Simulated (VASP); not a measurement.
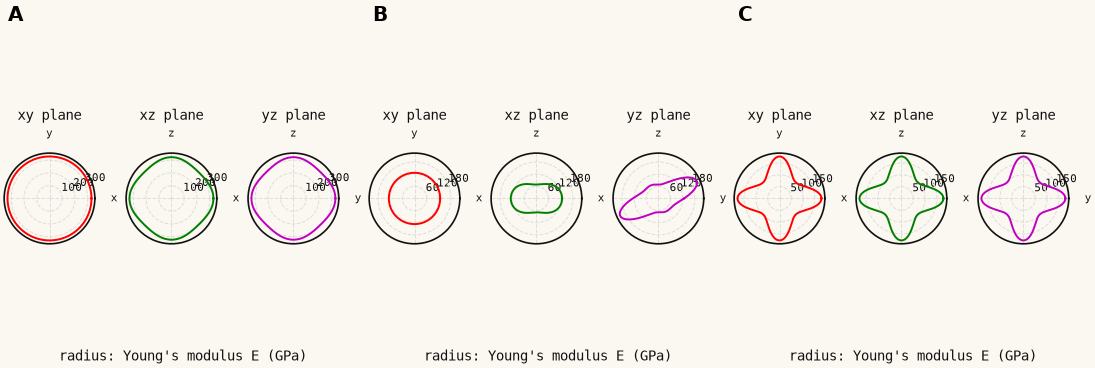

Each panel shows the Young's modulus as a function of direction in the xy, xz and yz planes for one of these solids: AlN, P6_3mc (No. 186), 10.2 Å³/atom; As, R-3m (No. 166), 20.4 Å³/atom; LaP, Fm-3m (No. 225), 26.2 Å³/atom.

Calculation (VASP 6.6.1): plane-wave DFT, no spin polarisation; elastic constants in Voigt order on the axes of the given cell. Level: LDA.

Which panel belongs to which solid?

A is AlN (E along x, y, z: 329, 329, 323 GPa); B is As (E along x, y, z: 127, 127, 68.5 GPa); C is LaP (E along x, y, z: 178, 178, 178 GPa).

Timing: 3 timed runs behind this (LDA elastic-constant; inputs of 2 to 4 atoms) took 5.2 to 11 min of wall time each, on one MPI rank of various AMD EPYC and Intel Xeon processors. The hosts were shared with other jobs.
